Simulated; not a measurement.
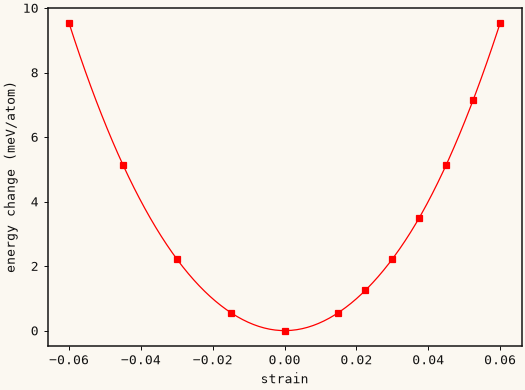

The picture above shows the energy change against strain.

Method: homogeneous strain of a crystal along one Voigt pattern with engineering shear, fractional coordinates fixed, by plane-wave density functional theory with PAW datasets, free energies less that of the undisturbed cell, pressure positive in compression; scalar-relativistic. Level: PBEsol with D3(BJ), no spin polarisation.

> For which of these solids was it computed?
A. Al, Fm-3m (No. 225), 15.6 Å³/atom, strain pattern [0, 0, 1, 0, 0, 0]
B. P, Pm-3m (No. 221), 13.7 Å³/atom, strain pattern [0, 0, 0, 0, 1, 0]
C. WSe₂, P6_3/mmc (No. 194), 18.7 Å³/atom, strain pattern [1, 1, 0, 0, 0, 0]

B, P: energy change from 0.00 meV/atom to 9.53 meV/atom. The others give: Al, energy change from 0.00 meV/atom to 84.20 meV/atom; WSe₂, energy change from 0.00 meV/atom to 70.69 meV/atom.

Timing: 28 of the runs behind this (PBEsol+D3(BJ) single point) needed 1.9 to 24 s of wall time each (median 11 s), on one thread of Intel Xeon 6975P-C (Granite Rapids) or Intel Xeon Platinum 8488C (Sapphire Rapids). The hosts were shared with other jobs. The program was a development build.
